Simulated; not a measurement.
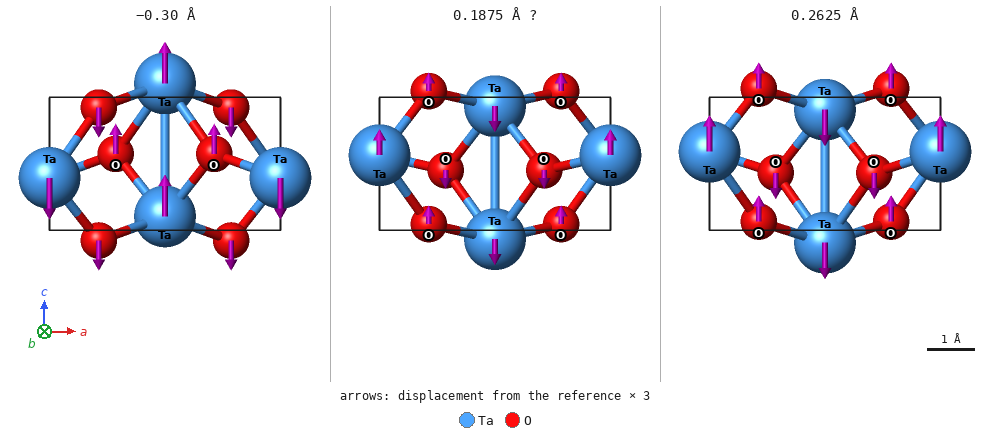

Energy scan for solid TaO₂ (P4_2/mnm), in which a normal mode at the zone centre is frozen in with the cell fixed, the amplitude being the largest displacement of an atom. The picture is a ball-and-stick view of the cell of the calculation, seen along the b axis. Purple arrows: displacements from the reference.

Theory: DFT PBEsol, scalar-relativistic, plane waves, PAW. Set-up: plane-wave cutoff 420 eV; k-point mesh 10 × 10 × 16; occupations gaussian; smearing width 0.15 eV; no spin polarisation. Energies (free energies at the smearing named) are counted from the relaxed crystal.

```json
{"largest displacement (Å)": "−0.3000", "ΔE (meV/cell)": "681"}
{"largest displacement (Å)": "−0.1500", "ΔE (meV/cell)": "151"}
{"largest displacement (Å)": "0.0000", "ΔE (meV/cell)": "0"}
{"largest displacement (Å)": "0.0375", "ΔE (meV/cell)": "9"}
{"largest displacement (Å)": "0.0750", "ΔE (meV/cell)": "36"}
{"largest displacement (Å)": "0.1125", "ΔE (meV/cell)": "83"}
{"largest displacement (Å)": "0.1875", "ΔE (meV/cell)": "?"}
{"largest displacement (Å)": "0.2250", "ΔE (meV/cell)": "359"}
{"largest displacement (Å)": "0.2625", "ΔE (meV/cell)": "505"}
```

Fill in the missing row.

A straight line between the two neighbours gives 267 meV/cell. A cubic through the four nearest rows (0.0750, 0.1125, 0.2250, 0.2625) gives, with Lagrange weights, (−0.2000)(36) + (0.5000)(83) + (1.0000)(359) + (−0.3000)(505) = 242 meV/cell. The calculation gives 242 meV/cell, so the cubic is right to the digits shown and the straight line 25 meV/cell too high, as the curve bends upwards here.

The whole profile:

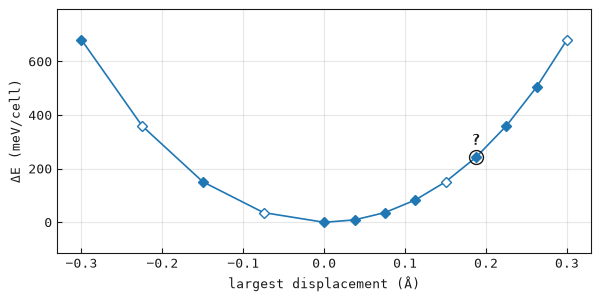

Wall-clock times, where recorded: PBEsol single point (9 runs, 6 atoms), 2.8 to 6.5 s each; PBEsol phonon run, 63 s. They ran on 2 threads of AMD EPYC 9R45 (Zen 5). Launch command: `dft run input.yaml --threads 2 --pin off --max-ram 5120MiB --backend cpu --events-out ev --progress --plain --runs-dir out`. Each time covers all that its run computed. The hosts were shared, so the times are rough. The program was a development build.
